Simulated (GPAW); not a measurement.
# Co (P6_3/mmc) in GPAW: single point with PBE

Aim: the single point of Co with PBE.

All numbers are computed with GPAW 26.7.0; they aren't measurements. Logs are shortened: lines on timing, memory, paths and dates and some standing lists are left out, and cuts for length are marked. The log counts tension as positive stress, the text compression.

### 1 Starting point

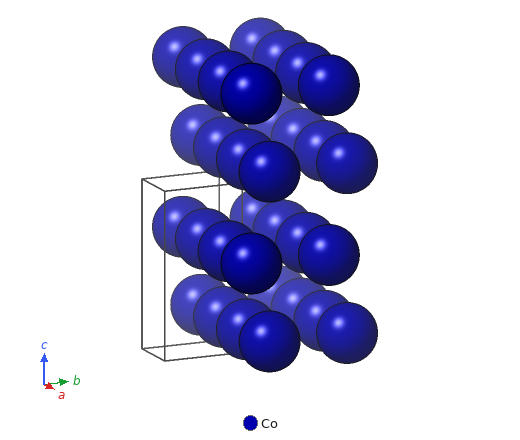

The structure, seen slightly off an axis (cobalt blue).

### 2 Single point, PBE, collinear spin, ferromagnetic start

run.py

```python
from ase.dft.bandgap import bandgap
from ase.io import read, write
from ase.units import GPa
from gpaw import GPAW, PW

atoms = read('Co.xyz')
atoms.set_initial_magnetic_moments([2.0, 2.0])

calc = GPAW(mode=PW(600),
            xc='PBE',
            kpts={'size': (12, 12, 7), 'gamma': True},
            occupations={'name': 'methfessel-paxton', 'order': 0, 'width': 0.013000000000000001},
            nbands=21,
            convergence={'density': 1e-05, 'energy': 1e-05},
            maxiter=150,
            txt='gpaw.txt')
atoms.calc = calc
energy = atoms.get_potential_energy()
forces = atoms.get_forces()
stress = atoms.get_stress()
calc.write('gs.gpw')
write('result.traj', atoms)
print(f'Energy: {energy:.6f} eV')
print('Forces (eV/A):')
print(forces.round(4))
print('Stress (GPa):', (stress / GPa).round(3))
print('Moments:', calc.get_magnetic_moments().round(3))
print('Fermi level:', round(calc.get_fermi_level(), 4), 'eV')
print(f'Gap: {bandgap(calc)[0]:.4f} eV, direct: {bandgap(calc, direct=True)[0]:.4f} eV')
```

Co.xyz

```xyz
2
Lattice="2.4719999032 0.0000000000 0.0000000000 -1.2359999516 2.1408147143 0.0000000000 0.0000000000 0.0000000000 4.0211440800" Properties=species:S:1:pos:R:3 pbc="T T T"
Co     1.2359999517      0.7136049047      3.0158580600
Co    -0.0000000001      1.4272098096      1.0052860200
```

Potentials or basis: GPAW PAW data sets (gpaw-data 1.2.1), pw.

The run is started by

```sh
> OMP_NUM_THREADS=1 python run.py
```

gpaw.txt:

```text
__  _  _
 | _ |_)|_||  |
 |__||  | ||/\| - 26.7.0

Input parameters:
  mode=PW(ecut=600.0),
  convergence={'density': 1e-05, 'energy': 1e-05},
  kpts=MonkhorstPack(size=(12, 12, 7), gamma=True),
  maxiter=150,
  nbands=21,
  occupations=Occupations(name='methfessel-paxton', order=0, width=0.013000000000000001),
  xc=XC(name='PBE')

Diagonalizing LCAO Hamiltonian
Converting LCAO to pw mode

          Co

        Co

Atoms  # Å, Bohr magnetons
|   | symbol |         x |        y |        z |    initial magnetic moments |
|---|--------|-----------|----------|----------|-----------------------------|
| 0 |     Co |  1.236000 | 0.713605 | 3.015858 | ( 0.0000,  0.0000,  2.0000) |
| 1 |     Co | -0.000000 | 1.427210 | 1.005286 | ( 0.0000,  0.0000,  2.0000) |

Unit cell  # Å
| periodic |         x |        y |        z |  lengths |     angles |
|----------|-----------|----------|----------|----------|------------|
|      yes |  2.472000 | 0.000000 | 0.000000 | 2.472000 |  90.000000 |
|      yes | -1.236000 | 2.140815 | 0.000000 | 2.472000 |  90.000000 |
|      yes |  0.000000 | 0.000000 | 4.021144 | 4.021144 | 120.000000 |

Number of symmetries: 12
Symmetry operations  # r_c * U_cc + t_c -> r_c
|    | kind |            matrix            |
|----|------|------------------------------|
|  0 |  σ   |  1, 1, 0,  0,-1, 0,  0, 0, 1 |
|  1 |  S6  |  1, 1, 0, -1, 0, 0,  0, 0,-1 |
|  2 |  E   |  1, 0, 0,  0, 1, 0,  0, 0, 1 |
|  3 |  C2  |  1, 0, 0, -1,-1, 0,  0, 0,-1 |
|  4 |  C2  |  0, 1, 0,  1, 0, 0,  0, 0,-1 |
|  5 |  C3  |  0, 1, 0, -1,-1, 0,  0, 0, 1 |
|  6 |  S6  |  0,-1, 0,  1, 1, 0,  0, 0,-1 |
|  7 |  σ   |  0,-1, 0, -1, 0, 0,  0, 0, 1 |
|  8 |  σ   | -1, 0, 0,  1, 1, 0,  0, 0, 1 |
|  9 |  i   | -1, 0, 0,  0,-1, 0,  0, 0,-1 |
| 10 |  C3  | -1,-1, 0,  1, 0, 0,  0, 0, 1 |
| 11 |  C2  | -1,-1, 0,  0, 1, 0,  0, 0,-1 |

BZ-sampling:
  Number of BZ points: 1008
  Number of IBZ points: 112

  Monkhorst-Pack size: [12, 12, 7]
  Monkhorst-Pack shift: [0.041666666666666664, 0.041666666666666664, 0.0]

K-points  # in reciprocal-cell coordinates
|     |                                coordinates |     weight |
|-----|--------------------------------------------|------------|
|   0 | ( -0.00000000,  -0.00000000,   0.00000000) | 0.00099206 |
|   1 | ( -0.00000000,  -0.00000000,   0.14285714) | 0.00198413 |
|   2 | ( -0.00000000,  -0.00000000,   0.28571429) | 0.00198413 |
|   3 | ( -0.00000000,  -0.00000000,   0.42857143) | 0.00198413 |
|   4 | (  0.08333333,  -0.00000000,  -0.42857143) | 0.00595238 |
|   5 | (  0.08333333,  -0.00000000,  -0.28571429) | 0.00595238 |
|   6 | (  0.08333333,  -0.00000000,  -0.14285714) | 0.00595238 |
|   7 | (  0.08333333,  -0.00000000,   0.00000000) | 0.00595238 |
|   8 | (  0.08333333,  -0.00000000,   0.14285714) | 0.00595238 |
|   9 | (  0.08333333,  -0.00000000,   0.28571429) | 0.00595238 |
| ... |                                            |            |
| 111 | (  0.50000000,   0.50000000,   0.42857143) | 0.00595238 |

Plane wave coefficients: 744
Cutoff: 600.0 eV

Spin-components: 2 (collinear spins)
Bands:           21
Projectors:      12
Spin-degeneracy: 1
Datatype:        complex128

Parallelization:
  kpt:    1
  domain: 1
  band:   1

Density:
  Valence electrons: 18.0
  Components: 2
  Grid points: [14 14 24]
  Charge: 0.0  # |e|

Potential:
  Grid points: [14 14 24]

species:
  Co:
    name:    Cobalt
    Z:       27.0
    valence: 9
    core:    18
    charge:  0.0  # [|e|]
    compensation charges:
      type: gauss
      rc: 0.32  # [Å]
      lmax: 2
    cutoffs:
      filter: 1.87  # [Å]
      core: 2.55  # [Å]
    projectors
    | kind |    occ | energy [eV] | rcut [Å] |
    |------|--------|-------------|----------|
    |   4s |  2.000 |      -5.469 |    1.005 |
    |   4p |  0.000 |      -1.277 |    1.058 |
    |   3d |  7.000 |      -8.205 |    1.005 |
    |    s |        |      21.742 |    1.005 |
    |    p |        |      25.934 |    1.058 |
    |    d |        |      19.007 |    1.005 |

    Using partial waves for Co as LCAO basis

Reference energy: -75805.419811  # eV

eigensolver:
  PPCG
  Converge bands: occupied
  niter=2

density mixing:
  MSR1-Mixer
  Pratt-step length: 0.05
  Maximum mixing coefficient: 0.75
  Old densities: 10
  SVD Regularization: 0.005
  Good broyden scale: 1.0
  Trust region scale: 1.0
  Backstep threshold: 4.0
  History deletion threshold: 6.0
  Fourier metric: weight=20.0, sigma=0.015

occupation numbers:
  Methfessel-Paxton:
    width: 0.0130  # eV
    order: 0

poisson solver:
  ecut: 4800.0  # eV

xc functional:
  name: PBE with 2 nearest neighbor stencil

convergence criteria:
- Maximum integral of absolute [dens]ity change: 1e-05 electrons / valence electron
- Maximum [total energy] change in last 3 cyles: 1e-05 eV / valence electron
- Maximum integral of absolute [eigenst]ate change: 4e-08 eV^2 / valence electron
maximum number of iterations: 150

SCF iterations
|iter     | |      energy | eigst |  dens |  magmom |
|---------|-|-------------|-------|-------|---------|
|iter:   1| |  -16.457879 | +0.28 |       |  +4.0063|
|iter:   2| |  -16.450091 | -2.14 | -1.19 |  +3.9733|
|iter:   3| |  -16.478181 | -2.74 | -1.23 |  +3.7203|
|iter:   4| |  -16.510951 | -3.65 | -1.47 |  +3.5450|
|iter:   5| |  -16.536795 | -3.42 | -1.67 |  +3.2818|
|iter:   6| |  -16.538340 | -4.59 | -2.29 |  +3.2228|
|iter:   7| |  -16.538589 | -4.98 | -2.69 |  +3.2106|
|iter:   8| |  -16.538593 | -6.78 | -3.27 |  +3.2149|
|iter:   9| |  -16.538595c| -7.56c| -3.67 |  +3.2176|
|iter:  10| |  -16.538595c| -8.15c| -4.59 |  +3.2179|
|iter:  11| |  -16.538595c| -8.58c| -5.02c|  +3.2179|

Converged in 11 steps
Energy contributions relative to reference atoms: (reference = -75805.419811)

Energy contributions:
  Kinetic:          21.419870
  Coulomb:         -17.518876
  Zero:             -0.087659
  External:          0.000000
  Xc:              -20.351857
  Entropy:          -0.000146
  Spinorbit:         0.000000
  ----------------------------
  Free energy:     -16.538668
  Extrapolated:    -16.538595

dipole moment: (-0.000001, -0.000002, -0.000003)  # |e|*Ang

Total magnetic moment: (0.000000, 0.000000, 3.217901)

Local magnetic moments
|        x |        y |        z |
|----------|----------|----------|
| 0.000000 | 0.000000 | 1.681544 |  # Co   0
| 0.000000 | 0.000000 | 1.681544 |  # Co   1

Fermi level: 10.932
Eigenvalues  # (at kpt = [-0.000, -0.000, 0.000])
| band index |      eig [eV] | occ [0-1] |      eig [eV] | occ [0-1] |
|------------|---------------|-----------|---------------|-----------|
|          0 |         1.771 |     1.000 |         1.763 |     1.000 |
|        ... |               |           |               |           |
|          3 |         8.311 |     1.000 |         9.958 |     1.000 |
|          4 |         8.311 |     1.000 |         9.958 |     1.000 |
|          5 |         8.630 |     1.000 |        10.333 |     1.000 |
|          6 |         8.630 |     1.000 |        10.333 |     1.000 |
|          7 |         9.021 |     1.000 |        10.572 |     1.000 |
|          8 |         9.021 |     1.000 |        10.792 |     1.000 |
|          9 |        10.146 |     1.000 |        10.792 |     1.000 |
|         10 |        10.146 |     1.000 |        12.040 |     0.000 |
|         11 |        10.652 |     1.000 |        12.040 |     0.000 |
|         12 |        17.338 |     0.000 |        18.395 |     0.000 |
|         13 |        33.283 |     0.000 |        32.957 |     0.000 |
|         14 |        35.862 |     0.000 |        36.231 |     0.000 |
|         15 |        35.862 |     0.000 |        36.232 |     0.000 |
|         16 |        36.445 |     0.000 |        36.237 |     0.000 |
|         17 |        36.638 |     0.000 |        36.354 |     0.000 |
|         18 |        37.020 |     0.000 |        37.358 |     0.000 |
|        ... |               |           |               |           |
|         20 |        40.779 |     0.000 |        41.774 |     0.000 |

No gap
No difference between direct/indirect transitions

Forces  # eV/Ang
|        x |       y |        z |
|----------|---------|----------|
|  0.00000 | 0.00000 | -0.00008 |  # Co   0
| -0.00000 | 0.00000 |  0.00008 |  # Co   1

Stress tensor  # eV/Ang^3
|         x |         y |         z |
|-----------|-----------|-----------|
| -0.037415 |  0.000000 |  0.000000 |
|  0.000000 | -0.037415 |  0.000000 |
|  0.000000 |  0.000000 | -0.015335 |

# Writing to gs.gpw (mode='')
```

Run time: 59 s. Hardware: 1 thread of Arm Neoverse V1, shared host; peak memory 0.2 GiB.

What came out:

```yaml
Free_energy: -16.5387 eV
Pressure: 4.8 GPa
Band_gap_on_the_k_mesh: none (metal or under the smearing width)
Net_moment: 3.22 μB per cell
Site_moments: Co +1.68 μB
```

Stress tensor (GPa, compression positive):
```
5.99 0.00 0.00
0.00 5.99 0.00
0.00 0.00 2.46
```
